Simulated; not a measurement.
# Te2Pt: energy over volume and cell shape, part 2 of 4

Aim: map the energy of Te2Pt (P-3m1, No. 164; 3 atoms in the cell) over two coordinates, and find its wells, ridges and stiffness.

DFT PBEsol, scalar-relativistic, plane waves, PAW. The steps go on from the part before.

## Step 3: Rough relaxation on the coarse mesh

The COD entry's cell or inner coordinates are ideal or old and differ from later refinements, so a difference from it is no clean test against experiment.

input.yaml reads:

```yaml
crystal:
  lattice:
    - [4.0179999686, 0.0, 0.0]
    - [-2.0089999843, 3.4796900453, 0.0]
    - [0.0, 0.0, 5.212]
  atoms:
    - { symbol: Te, position: [0.3333333333, 0.6666666667, 0.25] }
    - { symbol: Te, position: [0.6666666667, 0.3333333333, 0.75] }
    - { symbol: Pt, position: [0.0, 0.0, 0.0] }
basis:
  ecutwfc: 420
kpoints:
  mp_grid: { grid: [6, 6, 4] }
hamiltonian:
  xc: pbesol
scf:
  occupations: { method: gaussian, width: 0.1 }
output:
  forces: true
  stress: true
  eigenvalues: true
relax:
  adjacent_minimum: "off"
  f_tol: 0.05
  max_steps: 80
  cell: { stress_tol: 0.5 }
```

The run is started by

```console
> dft run input.yaml --threads 1 --pin off --max-ram 2048MiB --backend cpu --events-out ev --progress --plain --runs-dir out
```

What it wrote:

```text
Warning: RAYON_NUM_THREADS=1 ignored (pool sized by the plan → 1); use --threads N
Engine: dft, x86_64-unknown-linux-gnu
Pseudopotentials: kind: paw
Pseudopotential: Te, paw, valence charge 16, recommended cutoff 420 eV (normal), Te.paw
Pseudopotential: Pt, paw, valence charge 18, recommended cutoff 420 eV (normal), Pt.paw
Functional definition: PBEsol
  exchange = pbesol_x
  correlation = pbesol_c
Crystal: 3 atoms, lattice volume = 72.871 Å³
Basis set: ecut = 420 eV, 1409 PW (Γ), exchange–correlation on 54×54×72 points (8 copies of the dense FFT grid, shifted against one another)
Bands: 30, of which v1, the nominal top of the filled ones, is band 25 counted from 1 (24 counted from 0)
Symmetry: 12 space group operations
Space group: P-3m1 (ITA 164), of the structure as read, at distance tolerance 4.2e-5 Å
k-points: 24 of 144
Non-local potential: Te, projectors of the file, l = 0: 2, l = 1: 2, l = 2: 2, l = 3: 2
Non-local potential: Pt, projectors of the file, l = 0: 3, l = 1: 2, l = 2: 2, l = 3: 1
PAW form: soft (Blöchl's): semilocal exchange-correlation on the pseudo side does not see the compensation charge
PAW frozen core: Te, regenerated for the run's functional, and the local potential with it (the file was generated under x = pbe(κ = 0.804, μ = 0.2195149727645171), c = pbe(β = 0.06672455060314922))
PAW frozen core: Pt, regenerated for the run's functional, and the local potential with it (the file was generated under x = pbe(κ = 0.804, μ = 0.2195149727645171), c = pbe(β = 0.06672455060314922))
PAW one-centre angular grid: Te, 590 points (default); XC on 64 Gauss nodes
PAW one-centre angular grid: Pt, 590 points (default); XC on 64 Gauss nodes
Initial density: superposition of atomic densities (neutral atoms: chi_scale 0, normalization atom), corrected by the library's trained network
Initial wavefunctions: pseudopotential atomic-orbital guess
Functional: x = pbesol(κ = 0.804, μ = 0.12345679012345678), c = pbesol(β = 0.046)
SCF iter   1: F=—  HF=-26188.036067 eV  |F-HF|=—  |Δ(HF+E_count)|=         —  Δρ=4.56e-3  dr2=1.56e-2  ethr=1.77e-3  ⟨swp⟩=6.2  Hψ=3099  notcnv=0
preconditioner: auto → LDOS  [metal: Δε(μ)=0.062 eV  Ē_g=9.131 eV  σ=0.100 eV  W_gap=0.34  n_scr=22 (ndim 8)  ℏωp=20.4 eV  f_vac=0.016  D(μ)=0.76/eV (n_scr^D=2)  β→1.0]
SCF iter   2: F=—  HF=-26188.038361 eV  |F-HF|=—  |Δ(HF+E_count)|=   2.29e-3  Δρ=4.97e-3  dr2=2.31e-2  ethr=3.12e-5  ⟨swp⟩=2.0  Hψ=1582  notcnv=0  defer=8
SCF iter   3: F=—  HF=-26188.032345 eV  |F-HF|=—  |Δ(HF+E_count)|=   6.02e-3  Δρ=4.99e-4  dr2=1.92e-4  ethr=3.12e-5  ⟨swp⟩=2.0  Hψ=1285  notcnv=0  defer=8
SCF iter   4: F=—  HF=-26188.032301 eV  |F-HF|=—  |Δ(HF+E_count)|=   4.42e-5  Δρ=1.01e-4  dr2=1.28e-5  ethr=3.85e-7  ⟨swp⟩=2.0  Hψ=1225  notcnv=0  defer=8
SCF iter   5: F=—  HF=-26188.032291 eV  |F-HF|=—  |Δ(HF+E_count)|=   9.83e-6  Δρ=3.30e-5  dr2=1.35e-6  ethr=2.56e-8  ⟨swp⟩=2.0  Hψ=1208  notcnv=0  defer=8
SCF iter   6: F=-26188.032290 eV  HF=-26188.032290 eV  |F-HF|=8.48e-9  |Δ(HF+E_count)|=   3.38e-7  Δρ=5.51e-6  dr2=1.52e-8  ethr=2.00e-10  ⟨swp⟩=7.0  Hψ=3563  notcnv=0
SCF 1 converged in 6 iterations: F = -26188.032290 eV  dr2 = 1.52e-8
relax step   1: F+E_penalty+E_count = -26188.03229046 eV  Δ(F+E_penalty+E_count) = +0.000e0 eV  max|allowed force component| = 7.145e-1 eV/Å  Δτ_max = 0.0000 Å  P = +3.274 GPa  Ω = 72.871 Å³  (6 SCF iters, dr2 threshold 1.00e-7 eV, accepted)
Crystal: 3 atoms, lattice volume = 73.209 Å³
Basis set: ecut = 420 eV, 1421 PW (Γ), exchange–correlation on 54×54×72 points (8 copies of the dense FFT grid, shifted against one another)
Initial density: handed on by an earlier stage of this run
Initial wavefunctions: those handed on with the density
iter 1 solved again at ethr=1.65e-4 eV; its pass at ethr=3.10e-3 eV (dr2=8.24e-2 eV) is discarded
SCF iter   1: F=—  HF=-26187.888694 eV  |F-HF|=—  |Δ(HF+E_count)|=         —  Δρ=1.11e-2  dr2=8.61e-2  ethr=1.65e-4  ⟨swp⟩=1.0  Hψ=3494  notcnv=0
preconditioner: auto → Resta (q_TF=auto, 2.560 Å⁻¹)  ε∞=6.5  [insulator: Δε(μ)=0.177 eV  Ē_g=8.701 eV  σ=0.100 eV  W_gap=0.69  n_scr=22 (ndim 8)  ℏωp=20.4 eV  f_vac=0.005  D(μ)=1.55/eV (n_scr^D=8)  ε∞_Penn≈6.5]
SCF iter   2: F=—  HF=-26187.878286 eV  |F-HF|=—  |Δ(HF+E_count)|=   1.04e-2  Δρ=5.76e-3  dr2=2.02e-2  ethr=1.65e-4  ⟨swp⟩=1.0  Hψ=720  notcnv=0
SCF iter   3: F=—  HF=-26187.875971 eV  |F-HF|=—  |Δ(HF+E_count)|=   2.32e-3  Δρ=8.89e-4  dr2=6.33e-4  ethr=4.04e-5  ⟨swp⟩=2.1  Hψ=853  notcnv=0
SCF iter   4: F=—  HF=-26187.875927 eV  |F-HF|=—  |Δ(HF+E_count)|=   4.38e-5  Δρ=1.99e-4  dr2=3.08e-5  ethr=1.27e-6  ⟨swp⟩=2.0  Hψ=984  notcnv=0
SCF iter   5: F=—  HF=-26187.875921 eV  |F-HF|=—  |Δ(HF+E_count)|=   6.02e-6  Δρ=6.73e-5  dr2=4.35e-6  ethr=6.16e-8  ⟨swp⟩=2.1  Hψ=1253  notcnv=0
SCF iter   6: F=—  HF=-26187.875921 eV  |F-HF|=—  |Δ(HF+E_count)|=   1.71e-7  Δρ=1.90e-5  dr2=3.12e-7  ethr=8.71e-9  ⟨swp⟩=2.0  Hψ=1219  notcnv=0
SCF iter   7: F=-26187.875921 eV  HF=-26187.875921 eV  |F-HF|=1.22e-8  |Δ(HF+E_count)|=   1.35e-7  Δρ=4.33e-6  dr2=2.15e-8  ethr=6.00e-10  ⟨swp⟩=5.7  Hψ=2902  notcnv=0
SCF 2 converged in 7 iterations: F = -26187.875921 eV  dr2 = 2.15e-8
relax step   2: F+E_penalty+E_count = -26187.87592106 eV  Δ(F+E_penalty+E_count) = +1.564e-1 eV  max|allowed force component| = 1.243e0 eV/Å  Δτ_max = 0.1948 Å  P = -4.346 GPa  Ω = 73.209 Å³  energy of the carried Pulay correction = -8.901e-5 eV  (7 SCF iters, dr2 threshold 3.00e-7 eV, rejected (line search))
Crystal: 3 atoms, lattice volume = 73.297 Å³
iter 1 solved again at ethr=6.95e-5 eV; its pass at ethr=3.10e-3 eV (dr2=3.47e-2 eV) is discarded
SCF iter   1: F=—  HF=-26188.078047 eV  |F-HF|=—  |Δ(HF+E_count)|=         —  Δρ=7.45e-3  dr2=3.63e-2  ethr=6.95e-5  ⟨swp⟩=1.2  Hψ=3442  notcnv=0
preconditioner: auto → LDOS  [insulator: Δε(μ)=0.138 eV  Ē_g=8.928 eV  σ=0.100 eV  W_gap=0.66  n_scr=22 (ndim 8)  ℏωp=20.3 eV  f_vac=0.010  D(μ)=0.77/eV (n_scr^D=2)  ε∞_Penn≈6.2  β→1.0]
SCF iter   2: F=—  HF=-26188.080163 eV  |F-HF|=—  |Δ(HF+E_count)|=   2.12e-3  Δρ=6.12e-3  dr2=4.60e-2  ethr=6.95e-5  ⟨swp⟩=2.0  Hψ=1415  notcnv=0
preconditioner: auto → Kerker (q_TF=auto, 2.560 Å⁻¹)  [metal: Δε(μ)=0.072 eV  Ē_g=8.968 eV  σ=0.100 eV  W_gap=0.37  n_scr=22 (ndim 8)  ℏωp=20.3 eV  f_vac=0.009  D(μ)=1.15/eV (n_scr^D=2)  β→0.5]
SCF iter   3: F=—  HF=-26188.071872 eV  |F-HF|=—  |Δ(HF+E_count)|=   8.29e-3  Δρ=1.47e-3  dr2=9.08e-4  ethr=6.95e-5  ⟨swp⟩=2.0  Hψ=949  notcnv=0
SCF iter   4: F=—  HF=-26188.071819 eV  |F-HF|=—  |Δ(HF+E_count)|=   5.29e-5  Δρ=2.17e-4  dr2=4.12e-5  ethr=1.82e-6  ⟨swp⟩=2.0  Hψ=879  notcnv=0
SCF iter   5: F=—  HF=-26188.071819 eV  |F-HF|=—  |Δ(HF+E_count)|=   7.05e-7  Δρ=5.67e-5  dr2=4.79e-6  ethr=8.24e-8  ⟨swp⟩=2.1  Hψ=958  notcnv=0
SCF iter   6: F=—  HF=-26188.071825 eV  |F-HF|=—  |Δ(HF+E_count)|=   6.43e-6  Δρ=2.04e-5  dr2=6.50e-7  ethr=9.57e-9  ⟨swp⟩=2.5  Hψ=1102  notcnv=0
SCF iter   7: F=—  HF=-26188.071825 eV  |F-HF|=—  |Δ(HF+E_count)|=  2.47e-10  Δρ=5.71e-6  dr2=2.81e-8  ethr=1.30e-9  ⟨swp⟩=2.5  Hψ=1073  notcnv=0
SCF iter   8: F=-26188.071825 eV  HF=-26188.071825 eV  |F-HF|=2.15e-10  |Δ(HF+E_count)|=   9.28e-9  Δρ=1.73e-6  dr2=2.27e-9  ethr=6.00e-12  ⟨swp⟩=6.8  Hψ=2856  notcnv=0
SCF 3 converged in 8 iterations: F = -26188.071825 eV  dr2 = 2.27e-9
relax step   3: F+E_penalty+E_count = -26188.07182503 eV  Δ(F+E_penalty+E_count) = -3.953e-2 eV  max|allowed force component| = 1.760e-1 eV/Å  Δτ_max = 0.0686 Å  P = -0.740 GPa  Ω = 73.297 Å³  energy of the carried Pulay correction = -1.121e-4 eV  (8 SCF iters, accepted)
Crystal: 3 atoms, lattice volume = 73.107 Å³
iter 1 solved again at ethr=6.89e-7 eV; its pass at ethr=3.10e-3 eV (dr2=3.44e-4 eV) is discarded
SCF iter   1: F=—  HF=-26188.074785 eV  |F-HF|=—  |Δ(HF+E_count)|=         —  Δρ=7.73e-4  dr2=4.32e-4  ethr=6.89e-7  ⟨swp⟩=2.8  Hψ=3599  notcnv=0
preconditioner: auto → Resta (q_TF=auto, 2.561 Å⁻¹)  ε∞=6.1  [insulator: Δε(μ)=0.161 eV  Ē_g=8.979 eV  σ=0.100 eV  W_gap=0.71  n_scr=22 (ndim 8)  ℏωp=20.4 eV  f_vac=0.010  D(μ)=0.83/eV (n_scr^D=2)  ε∞_Penn≈6.1]
SCF iter   2: F=—  HF=-26188.074729 eV  |F-HF|=—  |Δ(HF+E_count)|=   5.60e-5  Δρ=4.03e-4  dr2=1.05e-4  ethr=6.89e-7  ⟨swp⟩=1.1  Hψ=726  notcnv=0
SCF iter   3: F=—  HF=-26188.074718 eV  |F-HF|=—  |Δ(HF+E_count)|=   1.08e-5  Δρ=5.72e-5  dr2=3.09e-6  ethr=2.09e-7  ⟨swp⟩=2.0  Hψ=822  notcnv=0
iter 4 did not close the SCF: its close was put off for the readings that it lacked (scf_convergence_deferred on its scf_iter line)
SCF iter   4: F=-26188.074718 eV  HF=-26188.074718 eV  |F-HF|=1.79e-9  |Δ(HF+E_count)|=   5.08e-7  Δρ=1.40e-5  dr2=2.04e-7  ethr=6.17e-9  ⟨swp⟩=2.0  Hψ=943  notcnv=0
iter 5 did not close the SCF: its close was put off for the readings that it lacked (scf_convergence_deferred on its scf_iter line)
SCF iter   5: F=-26188.074718 eV  HF=-26188.074718 eV  |F-HF|=3.81e-9  |Δ(HF+E_count)|=   1.74e-8  Δρ=4.28e-6  dr2=1.57e-8  ethr=4.07e-10  ⟨swp⟩=2.1  Hψ=1091  notcnv=0
SCF iter   6: F=-26188.074718 eV  HF=-26188.074718 eV  |F-HF|=2.98e-10  |Δ(HF+E_count)|=  2.91e-11  Δρ=1.25e-6  dr2=1.38e-9  ethr=3.14e-11  ⟨swp⟩=3.0  Hψ=2703  notcnv=0
SCF 4 converged in 6 iterations: F = -26188.074718 eV  dr2 = 1.38e-9
relax step   4: F+E_penalty+E_count = -26188.07471783 eV  Δ(F+E_penalty+E_count) = -2.893e-3 eV  max|allowed force component| = 1.412e-2 eV/Å  Δτ_max = 0.0117 Å  P = -0.044 GPa  Ω = 73.107 Å³  energy of the carried Pulay correction = -6.227e-5 eV  (6 SCF iters, dr2 threshold 3.00e-7 eV, accepted)
Initial wavefunctions: pseudopotential atomic-orbital guess (no wavefunctions were taken with the density)
iter 1 solved again at ethr=9.03e-8 eV; its pass at ethr=3.10e-3 eV (dr2=4.52e-5 eV) is discarded
SCF iter   1: F=—  HF=-26188.074769 eV  |F-HF|=—  |Δ(HF+E_count)|=         —  Δρ=7.34e-5  dr2=9.69e-8  ethr=9.03e-8  ⟨swp⟩=3.9  Hψ=4935  notcnv=0
preconditioner: auto → Resta (q_TF=auto, 2.561 Å⁻¹)  ε∞=6.1  [insulator: Δε(μ)=0.158 eV  Ē_g=8.981 eV  σ=0.100 eV  W_gap=0.70  n_scr=22 (ndim 8)  ℏωp=20.4 eV  f_vac=0.009  D(μ)=0.85/eV (n_scr^D=2)  ε∞_Penn≈6.1]
SCF iter   2: F=—  HF=-26188.074783 eV  |F-HF|=—  |Δ(HF+E_count)|=   1.39e-5  Δρ=3.71e-5  dr2=2.47e-8  ethr=1.94e-10  ⟨swp⟩=2.1  Hψ=1294  notcnv=0
iter 3 did not close the SCF: its close was put off for the readings that it lacked (scf_convergence_deferred on its scf_iter line)
SCF iter   3: F=-26188.074786 eV  HF=-26188.074786 eV  |F-HF|=1.59e-9  |Δ(HF+E_count)|=   3.18e-6  Δρ=9.57e-7  dr2=1.75e-10  ethr=4.94e-11  ⟨swp⟩=1.0  Hψ=720  notcnv=0
iter 4 did not close the SCF: its close was put off for the readings that it lacked (scf_convergence_deferred on its scf_iter line)
SCF iter   4: F=-26188.074786 eV  HF=-26188.074786 eV  |F-HF|=3.64e-12  |Δ(HF+E_count)|=   1.68e-9  Δρ=2.18e-7  dr2=4.04e-11  ethr=1.00e-12  ⟨swp⟩=2.2  Hψ=1030  notcnv=0
iter 5 did not close the SCF: its close was put off for the readings that it lacked (scf_convergence_deferred on its scf_iter line)
SCF iter   5: F=-26188.074786 eV  HF=-26188.074786 eV  |F-HF|=7.28e-12  |Δ(HF+E_count)|=  1.09e-11  Δρ=7.59e-8  dr2=3.27e-12  ethr=1.00e-12  ⟨swp⟩=1.0  Hψ=720  notcnv=0
iter 6 did not close the SCF: its close was put off for the readings that it lacked (scf_convergence_deferred on its scf_iter line)
SCF iter   6: F=-26188.074786 eV  HF=-26188.074786 eV  |F-HF|=7.28e-12  |Δ(HF+E_count)|=  7.28e-12  Δρ=1.70e-8  dr2=3.40e-13  ethr=1.00e-12  ⟨swp⟩=1.0  Hψ=720  notcnv=0
SCF iter   7: F=-26188.074786 eV  HF=-26188.074786 eV  |F-HF|=0.00e0  |Δ(HF+E_count)|=    0.00e0  Δρ=4.10e-9  dr2=1.92e-14  ethr=1.00e-12  ⟨swp⟩=1.2  Hψ=1585  notcnv=0
SCF 5 converged in 7 iterations: F = -26188.074786 eV  dr2 = 1.92e-14
relax step   5: F+E_penalty+E_count = -26188.07478592 eV  Δ(F+E_penalty+E_count) = -6.808e-5 eV  max|allowed force component| = 1.416e-2 eV/Å  Δτ_max = 0.0000 Å  P = -0.045 GPa  Ω = 73.107 Å³  stress off target by 1.05e-1 GPa  SCF on the basis re-selected at this cell (its energy is not comparable with the rows above)  (7 SCF iters)
basis re-selected at this cell: Δ(F+E_penalty+E_count) = -6.808e-5 eV, ΔP = -0.001 GPa vs the last step (what re-selecting the basis moved, of the pressure what is left beyond the Pulay correction that the steps carried, after the strain that the cell walked since its last selection, with what the two solves' SCF thresholds leave and, on support functions, any second-order correction that the steps lacked; it is no measure of the basis error at this ecutwfc). This SCF's stress stands 1.05e-1 GPa from its target on what of the cell is left free (relax.cell.stress_tol is 5.00e-1 GPa) and its largest allowed force component is 1.42e-2 eV/Å (relax.f_tol is 5.00e-2 eV/Å): within both
SCF converged after 7 iterations
Free energy (F): -26188.074786 eV
Harris-Foulkes:  -26188.074786 eV  (|F-HF|=0.00e0)
Internal energy: -26188.070549 eV  (E = F + TS)
E sigma→0 (E₀):  -26188.072668 eV
Entropy (-TS):   -0.004237 eV (-1.412 meV/atom)
Fermi energy:    13.708972 eV
--- Per-component energies (eV) ---
  E_band       = -701.219880
  E_kinetic    = 1002.253658
  E_local      = -4449.688909  (includes V_loc(G=0)·N_el)
  E_nonlocal   = -413.335354
  E_hartree    = 2362.631863
  E_xc         = -508.692704
  E_vxc        = -512.924528  (∫ρ·V_xc dr)
  E_paw        = -18486.469415  (= ΣΔE_a)
  E_vpaw       = -1052.788317  (= ΣTr[D̂ρ^β])
  E_aug_tail   = -0.000159  (compensation charges beyond the density's cutoff)
  E_ewald      = -5695.806142
  E_core_change = 1.036612  (= ΣΔE_core)
  E_smearing   = -0.004237  (= −TS)
  E_closure    = 0.000000  (closes the sum)
  Σ components = -26188.074786   (vs F -26188.074786, Δ=0.00e0)
--- Forces (eV/Å), atoms counted from 1 ---
  atom   1  Te     0.00000000     0.00000000    -0.01415515
  atom   2  Te    -0.00000000    -0.00000000     0.01415515
  atom   3  Pt     0.00000000    -0.00000000     0.00000000
  max |Σ_I F_I| component: 5.26e-31 eV/Å
--- Stress (GPa, compression-positive) ---
       -0.014527       0.000000      -0.000000
       -0.000000      -0.014527      -0.000000
        0.000000       0.000000      -0.104702
  P = ⅓ Tr σ = -0.0446 GPa (-0.446 kbar)
--- Band table (eV; the first three rows and the last of 24) ---
  k-point 0: bands = ["-85.4731", "-39.6946", "-39.6946", "-39.6076", "-23.7947", "-23.7947", "-23.7815", "-23.7765", "-23.7738", "-23.7738", "-23.7736", "-23.7736", "-23.7678", "-23.7678", "-0.3924", "3.0816", "6.9185", "7.9662", "7.9662", "9.9358", "9.9358", "11.0201", "13.2122", "13.2122", "14.6444", "14.6444", "15.2497", "16.2786", "17.8764", "19.6371"]
  k-point 1: bands = ["-85.4731", "-39.6946", "-39.6946", "-39.6076", "-23.7923", "-23.7923", "-23.7812", "-23.7776", "-23.7776", "-23.7767", "-23.7727", "-23.7727", "-23.7674", "-23.7674", "-0.0955", "2.2150", "8.0127", "8.0146", "8.0146", "9.9157", "9.9157", "11.1000", "12.7875", "12.7875", "13.8281", "15.2897", "15.2897", "16.8319", "18.8105", "19.2637"]
  k-point 2: bands = ["-85.4731", "-39.6946", "-39.6946", "-39.6076", "-23.7886", "-23.7886", "-23.7813", "-23.7813", "-23.7808", "-23.7770", "-23.7734", "-23.7734", "-23.7667", "-23.7667", "0.5211", "1.1902", "8.0649", "8.0649", "9.1833", "9.8990", "9.8990", "11.3908", "12.2981", "12.4796", "12.4796", "15.9397", "15.9397", "17.8153", "18.7293", "18.7293"]
  k-point 23: bands = ["-85.4731", "-39.6969", "-39.6969", "-39.6073", "-23.7873", "-23.7873", "-23.7866", "-23.7785", "-23.7729", "-23.7729", "-23.7722", "-23.7704", "-23.7704", "-23.7704", "1.9602", "1.9602", "7.5863", "7.5863", "7.7742", "9.4839", "9.6655", "9.6655", "10.2100", "11.0046", "11.0046", "16.2320", "16.2320", "19.5259", "20.4360", "20.4360"]
--- Relaxed structure (4 steps of the walk, 3 accepted, 1 SCFs on fresh bases) ---
  F+E_penalty+E_count = -26188.07478592 eV   max|allowed force component| = 1.416e-2 eV/Å   (the final SCF, on the basis selected at the relaxed cell)
  cell:  # Å, volume = 73.1073 Å³
    - [4.037559702421128, -2.4702307237933214e-34, -4.717604683794401e-19]
    - [-2.018779851210564, 3.496629271593035, 2.3588023418971984e-19]
    - [-6.11950119556502e-19, 3.5247204818691864e-33, 5.178359906420346]
  atoms:
    - { symbol: Te, position: [0.33333333333333337, 0.6666666666666667, 0.26091555463886884] }
    - { symbol: Te, position: [0.6666666666666667, 0.33333333333333337, 0.7390844453611313] }
    - { symbol: Pt, position: [4.6436049039722115e-36, 2.459899741182402e-35, -1.448908652612274e-70] }
```

Run time: 14 s. Hardware: 1 thread of AMD EPYC 7R43 (Zen 3), shared host; peak memory 0.44 GiB.

The steps of the relaxation:

```csv
step,E - E(step 1) (eV/cell),largest force component (eV/Å),pressure (GPa),volume (Å³)
1,0.0000,0.7145,3.27,72.87
2,0.1564,1.2428,-4.35,73.21
3,-0.0395,0.1760,-0.74,73.30
4,-0.0424,0.0141,-0.04,73.11
5,-0.0425,0.0142,-0.04,73.11
```

Step 1 is the start. Step 5 repeats the geometry before it on a plane-wave basis chosen anew for that cell, so its energy need not be comparable with the rows above. Step 2 was tried and not accepted.

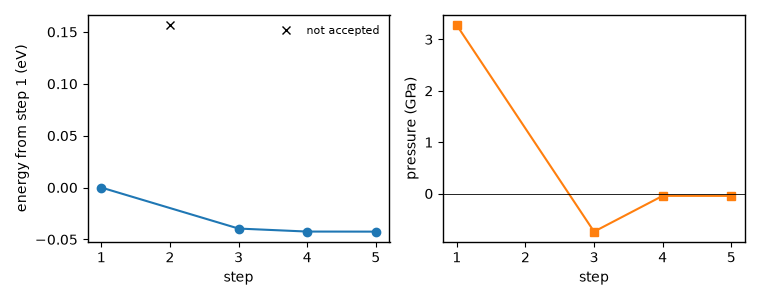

Energy and pressure along the relaxation.

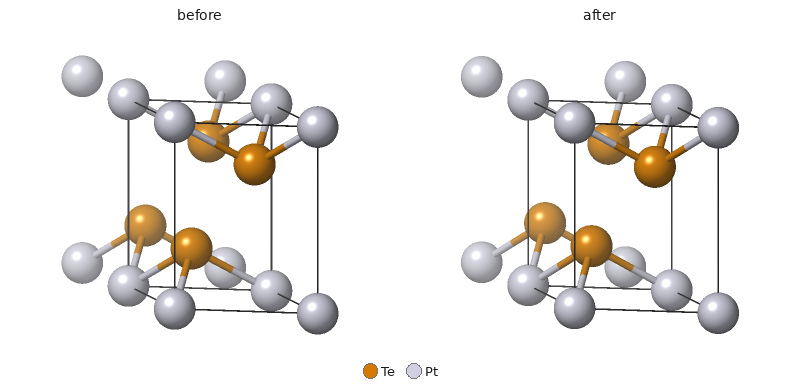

Before and after, at one scale.

|  | before | after | change |
| --- | --- | --- | --- |
| a (Å) | 4.018 | 4.038 | +0.5 % |
| b (Å) | 4.018 | 4.038 | +0.5 % |
| c (Å) | 5.212 | 5.178 | -0.6 % |
| volume (Å³/atom) | 24.29 | 24.37 | +0.3 % |
| shortest distance (Å) | 2.661 | 2.694 | +1.3 % |
| space group (0.01 Å) | P-3m1 | P-3m1 | same |

Forces and stress were held to the start's 12 operations: a distortion of lower symmetry was not tested.

(Part 2 of 4 ends here.)
